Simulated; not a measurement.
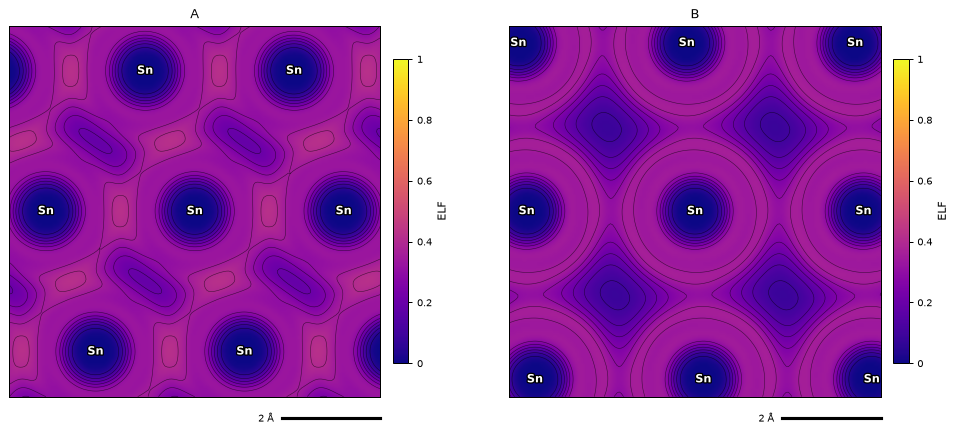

Sn. The ELF of two cells that differ in size and shape, on the (001) plane of each (indices in the axes of the calculation cell), at one length scale and on one colour scale; one has 21.0 and the other 28.6 Å³ an atom.

Theory: DFT PBE, scalar-relativistic, plane waves, PAW.

In a PAW calculation such maps are meaningful between the atoms, not at the nuclei.

### Which is the denser cell? Describe the effect of the change.

Panel A is the smaller cell, by 26 % in volume. From the larger cell to the smaller, Sn–Sn goes from 3.41 to 3.01 Å, and the density at its midpoint from 0.14 to 0.24 e/Å³, the ELF there from 0.30 to 0.40; the pressure goes from −0.9 to 25 GPa.

Wall-clock times: PBE fixed-volume relaxation, 53 s; PBE cell relaxation, 85 s. They ran on one thread of Arm Neoverse V2. The times give a sense of scale, and aren't a controlled comparison. The hosts were shared, and the program was a development build.
